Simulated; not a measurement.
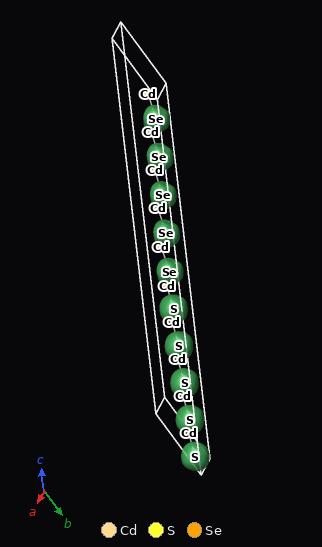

*Cd2SeS (interface cell). Isosurface of the ELF at 0.75 (green), seen at an oblique angle. Core shells and regions of very low density are left out. Sticks mark near contacts.*

The calculation used DFT PBEsol, scalar-relativistic, plane waves, PAW.

Core electrons are frozen (PAW), and the valence fields are smoothed inside the atomic spheres.

The calculation's input:

```
crystal:
  lattice:
    - [4.1185876024, 0.0, 0.0]
    - [0.0, 5.8245624451, 0.0]
    - [20.5929380119, -29.1228122254, 21.5382025615]
  atoms:
    - { symbol: Cd, position: [0.3839271758, -0.3839271758, 0.0232145648] }
    - { symbol: S, position: [0.8839271758, -0.1339271758, 0.0232145648] }
    - { symbol: Cd, position: [0.405871081, -0.405871081, 0.1188257838] }
    - { symbol: S, position: [0.905871081, -0.155871081, 0.1188257838] }
    - { symbol: Cd, position: [0.4278149861, -0.4278149861, 0.2144370028] }
    - { symbol: S, position: [0.9278149861, -0.1778149861, 0.2144370028] }
    - { symbol: Cd, position: [0.4497588913, -0.4497588913, 0.3100482217] }
    - { symbol: S, position: [0.9497588913, -0.1997588913, 0.3100482217] }
    - { symbol: Cd, position: [0.4717027965, -0.4717027965, 0.4056594407] }
    - { symbol: S, position: [0.9717027965, -0.2217027965, 0.4056594407] }
    - { symbol: Cd, position: [0.4717027965, -0.4822636877, 0.5056594407] }
    - { symbol: Se, position: [0.9717027965, -0.2111419053, 0.5056594407] }
    - { symbol: Cd, position: [0.4497588913, -0.4603197825, 0.6100482217] }
    - { symbol: Se, position: [0.9497588913, -0.1891980001, 0.6100482217] }
    - { symbol: Cd, position: [0.4278149861, -0.4383758773, 0.7144370028] }
    - { symbol: Se, position: [0.9278149861, -0.1672540949, 0.7144370028] }
    - { symbol: Cd, position: [0.405871081, -0.4164319722, 0.8188257838] }
    - { symbol: Se, position: [0.905871081, -0.1453101898, 0.8188257838] }
    - { symbol: Cd, position: [0.3839271758, -0.394488067, 0.9232145648] }
    - { symbol: Se, position: [0.8839271758, -0.1233662846, 0.9232145648] }
basis:
  ecutwfc: 420
kpoints:
  mp_grid: { grid: [9, 6, 2] }
hamiltonian:
  xc: pbesol
scf:
  occupations: { method: gaussian, width: 0.02 }
output:
  forces: true
  stress: true
  eigenvalues: true
  populations: true
  write_density: true
  write_potential: true
  elf: true
  volumetric_format: npy
relax:
  adjacent_minimum: "off"
  f_tol: 0.02
  max_steps: 70
  cell: { fix: [a, b, gamma], stress_tol: 0.15 }
```

Command:

```sh
dft run input.yaml --threads 2 --pin off --max-ram 5120MiB --backend cpu --events-out ev --progress --plain --runs-dir out
```

The fields are those of the relaxed geometry.

**Identify the bonds, lone pairs and shells in this picture.**

The surface consists of five regions wrapped around S (the valence shell of each) and five regions wrapped around Se (the valence shell of each), counted in one cell of 20 atoms. Any copies at cell faces, edges or corners count once. Profiles from the grid: Cd–S (2.51 Å): the ELF peaks at about 0.90 in the valence shell of S, 0.8 Å from its nucleus, and is about 0.30 at the midpoint. Cd–Se (2.60 Å): the ELF is about 0.40 at the midpoint.

**Metal or insulator at this level of theory?**

It is gapped, with a Kohn–Sham gap of 0.46 eV on the k-point mesh, an upper bound to the gap of this method.

The PBEsol cell relaxation behind this (20 atoms in its input) needed 27 min of wall time on 2 threads of Arm Neoverse V2, with a peak memory of 3.7 GiB. The host was shared, and the program was a development build.
